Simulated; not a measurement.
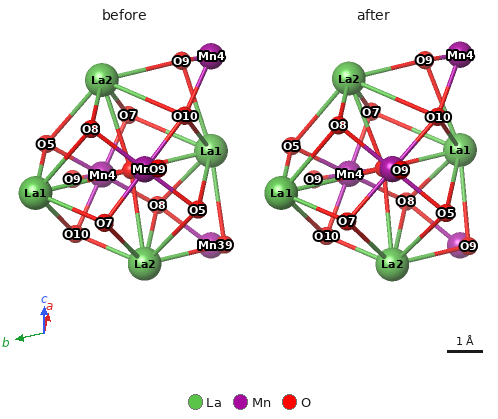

The structure of a crystal of LaMnO$_{3}$ (set up in R-3c) before (left) and after (right) a relaxation, at one scale.

Style: ball-and-stick. Shown: the atoms within 4.2 Å of the atom that moves most (axes of the conventional cell (3 times the calculation's cell)), from a free direction. Lengths and directions refer to the drawn axes.

These are results of an electronic-structure code, DFT PBE+U, scalar-relativistic, plane waves, PAW; settings changed, not measurements.

Input
```yaml
crystal:
  lattice:
    - [2.7746864, 1.60196594, 4.46912861]
    - [-2.7746864, 1.60196594, 4.46912861]
    - [0.0, -3.20393188, 4.46912861]
  atoms:
    - { symbol: La, position: [0.25, 0.25, 0.25] }
    - { symbol: La, position: [0.75, 0.75, 0.75] }
    - { symbol: Mn, position: [0.0, 0.0, 0.0], spin: 3.82 }
    - { symbol: Mn, position: [0.5, 0.5, 0.5], spin: 3.82 }
    - { symbol: O, position: [0.7052, 0.7948, 0.25] }
    - { symbol: O, position: [0.25, 0.7052, 0.7948] }
    - { symbol: O, position: [0.7948, 0.25, 0.7052] }
    - { symbol: O, position: [0.2948, 0.2052, 0.75] }
    - { symbol: O, position: [0.75, 0.2948, 0.2052] }
    - { symbol: O, position: [0.2052, 0.75, 0.2948] }
basis:
  ecutwfc: 420
kpoints:
  mp_grid: { grid: [9, 9, 9] }
hamiltonian:
  xc: pbe
  hubbard: { sites: [{ species: Mn, l: d, u_eff: 3.9 }] }
scf:
  occupations: { method: tetrahedron_uncorrected }
  lower_state_search: "off"
  convergence: { dr2_threshold: 1.0e-09 }
output:
  forces: true
  eigenvalues: true
  stress: true
magnetization:
  spin_polarized: true
relax:
  adjacent_minimum: "off"
  f_tol: 0.005
  max_steps: 80
  cell: { stress_tol: 0.05 }
```

Command:
```bash
dft run input.yaml --threads 8 --pin off --max-ram 14336MiB --backend cpu --events-out ev --progress --plain --runs-dir out
```

**What changed between the two?**

Over 6 accepted moves (8 points after the start) the energy falls by 32.4 meV per atom. The largest force component goes from 0.39 to 0.00018 eV/Å. Pressure: 5.75 GPa at the start and 0.02 GPa at the end. The SCF was repeated twice at an unchanged geometry on a basis and grid sized afresh for the cell, which shifted the energy by 2.5 meV per atom at most. The largest moves relative to the cell, 0.16 Å, are those of O5, O6, O7, O8, O9 and O10. O6 goes along −b. Mn and La stay in place. The volume changes by +4.6 %, with a = b 5.549 → 5.652 Å (+1.9 %), c 13.407 → 13.522 Å (+0.9 %). Near-neighbour distances that change, for instance: La1–O5 3.023 → 3.242 Å, La1–O5 (another image) 2.526 → 2.410 Å, La1–Mn3 3.393 → 3.452 Å, Mn3–O10 1.969 → 2.026 Å. Bond angles that change, for instance: Mn3–O5–Mn4 165.5° → 156.3°, La2–O5–La2 169.7° → 163.0°, La1–O5–Mn3 97.3° → 101.9°. The space group stays R-3c (No. 167). Cost: 120 s on 8 threads of Arm Neoverse V2 (shared host), peak memory 1.7 GiB.
